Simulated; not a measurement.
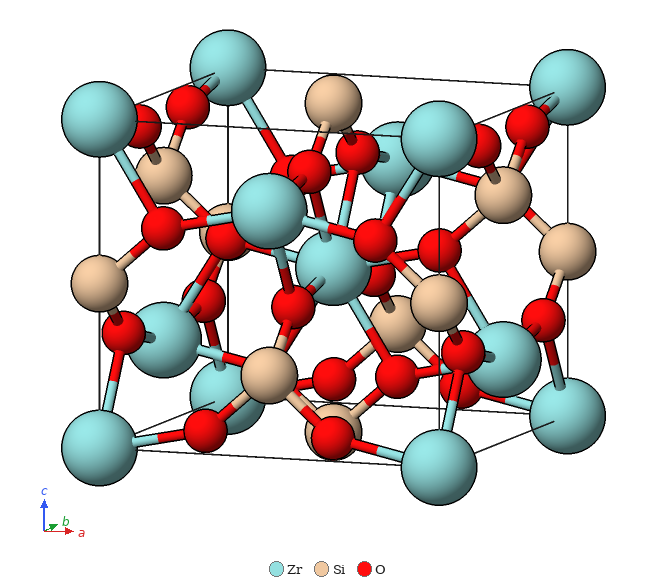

This ball-and-stick model is shown slightly off an axis. One conventional unit cell is framed, with atoms on its boundary repeated.

Treated as bonds: O–Si up to 2.05 Å, O–Zr up to 2.56 Å (cut-off distances).

The composition is ZrSiO4.

Question: What is Zr bonded to?

Answer: Each Zr has eight O. Some metal-metal contacts may not be counted.

Question: How many neighbours does O have, and of what kind?

Answer: Each O has two Zr and one Si.

Question: Is the bonded network molecular, chain-like, layered or three-dimensional?

Answer: The bonds build a three-dimensional framework.

The initial geometry was a structure based on an entry of the Crystallography Open Database. It was relaxed at fixed volume with the program, DFT PBE, scalar-relativistic, plane waves, PAW.

At this level of theory the cell isn't at rest (compressed, at 35 GPa), so its distances can differ from those at equilibrium, the more so the softer the solid.

Timing: the PBE fixed-volume relaxation behind this (12 atoms in its input) took 8.5 s on 2 threads of AMD EPYC 9B45 (Zen 5), with a peak memory of 0.56 GiB. The host was shared with other jobs. The program was a development build.
